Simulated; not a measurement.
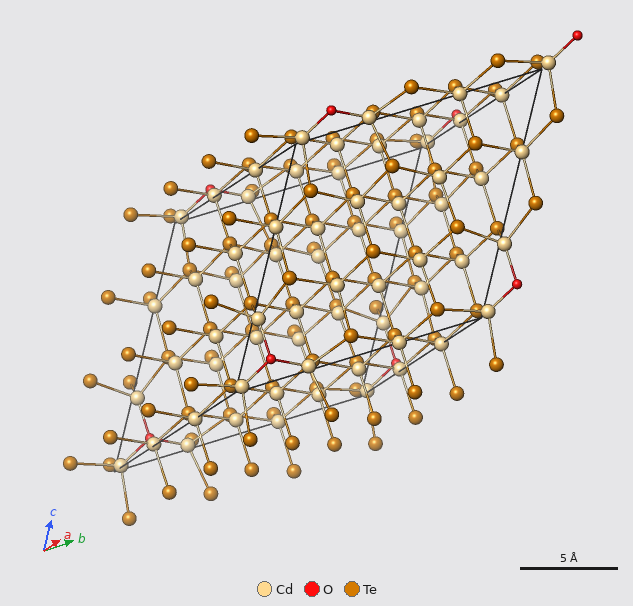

Drawn in the ball-and-stick manner and seen from a general direction. The wireframe shows the simulation cell. A few atoms beyond the faces are included. Cell: a = 13.322 Å, b = 13.322 Å, c = 13.322 Å, α = 60.00°, β = 60.00°, γ = 60.00°.

- The material is Cd₂₇Te₂₆O.
- The symmetry is that of F-43m (No. 216), on a face-centred cubic lattice.
- The cell holds 54 atoms (27 Cd, 26 Te, 1 O), Z = 1.
- About every O there are four Cd in a tetrahedral arrangement at about 2.2 Å. Te bonds to four Cd in a distorted tetrahedral arrangement at about 2.7 to 2.8 Å.
- Counting contacts within bonding distance, the coordination numbers are Cd 4.
- The bonds build a three-dimensional framework.

Provenance: a structure as deposited in the Crystallography Open Database, repeated into a supercell with a point defect put in. The atoms were relaxed in a fixed cell with DFT, PBE, plane-wave PAW, scalar-relativistic, frozen cores.

At this level of theory the cell isn't at rest (compressed, at 6 GPa), so its distances can differ from those at equilibrium, the more so the softer the solid.

Time and hardware: the run behind this (54 atoms in its input) took 4 min (wall time) on 4 threads of Intel Xeon 6975P-C (Granite Rapids), with a peak memory of 5.8 GiB. Command: `dft run input.yaml --threads 4 --pin off --max-ram 8192MiB --backend cpu --events-out ev --progress --plain --runs-dir out`. The host was shared, and the program was a development build.
